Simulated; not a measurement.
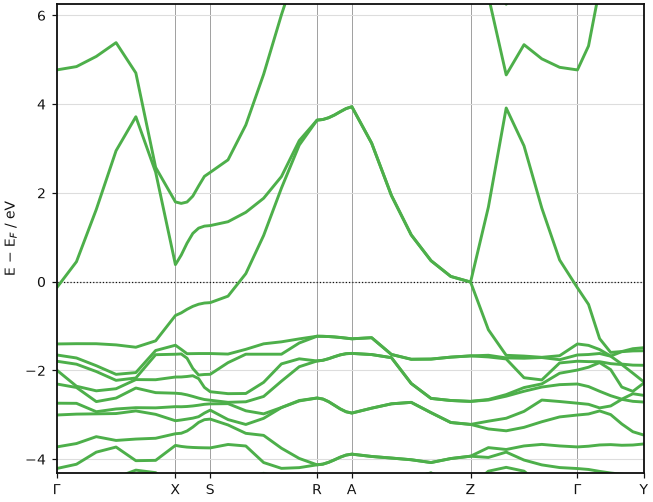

Band structure. Energies are counted from the Fermi level. The path runs straight from each named point to the next. The path has few k points, so lines between them are rough.

System: Cu, space group Cmcm, 2 atoms in the primitive cell; a = 4.16 Å, b = 4.16 Å, c = 2.48 Å, α = 90.00°, β = 90.00°, γ = 145.93°.

Computed with an electronic-structure code: PBEsol, all-electron LAPW, no spin polarisation, no spin-orbit coupling, 11×11×11 k mesh, Fermi-Dirac smearing of 0.05 eV.

Question: Does this material conduct, going by its bands?

Answer: A metal: bands cross the Fermi level along this path.

Question: Which levels at R lie nearest to the Fermi level?

Answer: At R the nearest levels lie 1.23 eV below and 3.64 eV above the Fermi level.

This isn't the form of Cu at room conditions, which is fcc. Bands are joined in order of energy, so crossings between the computed points show as kinks or gaps. In reduced coordinates of the cell that was run, X is (0.273, 0.273, 0), S is (0, 0.5, 0), R is (0, 0.5, 0.5), A is (0.273, 0.273, 0.5), Z is (0, 0, 0.5) and Y is (−0.5, 0.5, 0).

Cost: the PBEsol band structure behind this (2 atoms in its input) took 94 s (wall time) on one thread of Intel Xeon at 2.5 GHz (Skylake/Cascade Lake), with a peak memory of 0.61 GiB. Command: `dft run input.yaml --threads 1 --pin off --max-ram 3072MiB --backend cpu --events-out ev --progress --plain --runs-dir out`. The host was shared, and the program was a development build.
